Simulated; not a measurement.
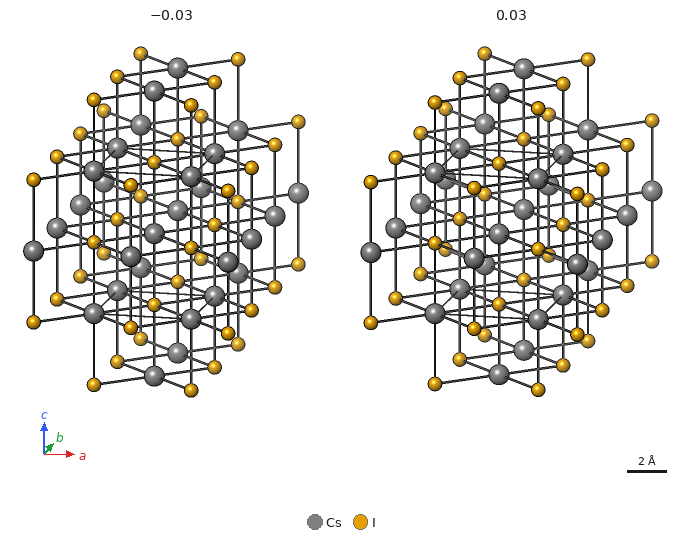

A crystal of CsI (set up in Fm-3m), under biaxial strain in the a–b plane (c relaxed, atoms fixed by symmetry), with energies (extrapolated to zero smearing) counted from the relaxed crystal, which is the row at zero; the cubic crystal is set up in a tetragonal cell with a = a(cubic)/√2 and c = a(cubic). The picture shows the first and the last member. Style: ball-and-stick. Shown: the cell of the calculation, repeated 1 × 2 × 1 with one cell outlined, slightly off an axis.

Computed with an electronic-structure code: DFT PBEsol, scalar-relativistic, plane waves, PAW. (plane-wave cutoff 420 eV; k-point mesh 4 × 4 × 4; occupations gaussian; smearing width 0.02 eV; no spin polarisation; force threshold 0.008 eV/Å)

```tsv
strain	energy (meV/atom)	a (Å)	c (Å)	band gap (eV)
−0.03	9.96	5.239	7.683	3.99
−0.02	4.23	5.293	7.670	3.96
−0.01	1.03	5.347	7.655	3.94
0.0	0.00	5.401	7.638	3.91
0.01	0.86	5.455	7.623	3.86
0.02	?	?	?	?
0.03	7.18	5.563	7.587	3.77
```

Question: One row is withheld. What does the calculation give there?

Answer: A parabola through three neighbouring rows (0.0, 0.01, 0.03) gives, with Lagrange weights, (−0.3333)(0.00) + (1.0000)(0.86) + (0.3333)(7.18) = 3.25 meV/atom. The calculation gives 3.33 meV/atom (a = 5.509 Å, c = 7.605 Å). The estimate is 0.08 meV/atom too low. For the gap a parabola through the rows 0.0, 0.01, 0.03 gives 3.81 eV, and the calculation 3.82 eV (semilocal gaps, lower than measured ones as a rule). From the first member to the last: Cs–I 3.704 → 3.933 Å, Cs–I 3.841 → 3.793 Å.

The whole series:

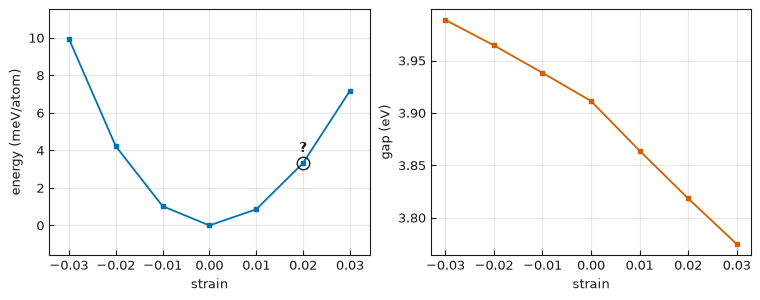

Wall time of the runs with 4 atoms in the input, where recorded: PBEsol single point, 5.9 s; PBEsol cell relaxation (6 runs), 23 to 26 s each. They ran on one thread (processor not recorded). Each time covers all that its run computed. The program was a development build.
